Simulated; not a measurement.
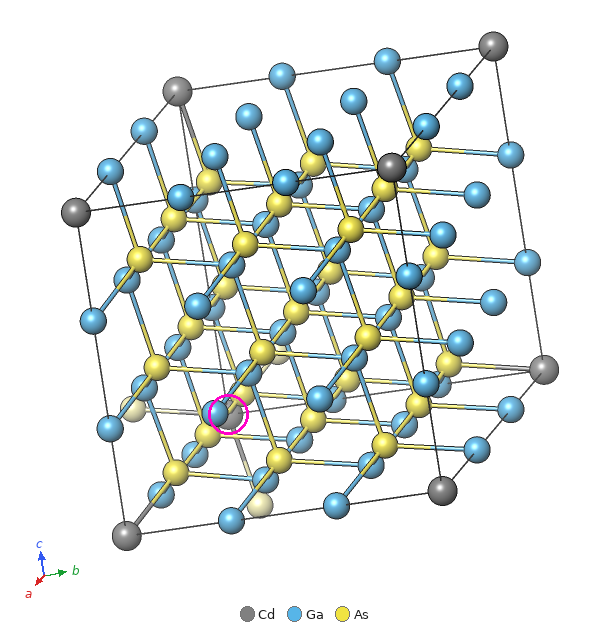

Shown here is a ball-and-stick view of the crystal, taken slightly off an axis. Atoms at the boundary of the simulation cell (the box) are drawn once for each face, edge or corner they touch. The neighbours of the ringed atom that lie outside the box are added in fainter colours.

The box has a = 11.993 Å, b = 11.993 Å, c = 11.993 Å, α = 60.00°, β = 60.00°, γ = 60.00°.

The composition is CdGa26As27.

**What lattice type does the structure have?**

Face-centred cubic.

**What surrounds each Ga atom?**

Each Ga has four As in a tetrahedral arrangement at about 2.4 Å.

**Is the bonded network molecular, chain-like, layered or three-dimensional?**

The bonds build a three-dimensional framework.

The cell started as a structure as deposited in the Crystallography Open Database, repeated into a supercell with a point defect put in. The atoms were relaxed in a fixed cell with DFT, PBE, plane-wave PAW, scalar-relativistic, frozen cores.

Cost: the run behind this (54 atoms in its input) needed 4.1 min of wall time on 4 threads of Intel Xeon Platinum 8259CL (Skylake/Cascade Lake), with a peak memory of 5.6 GiB. The host was shared, so the time is rough. The program was a development build.
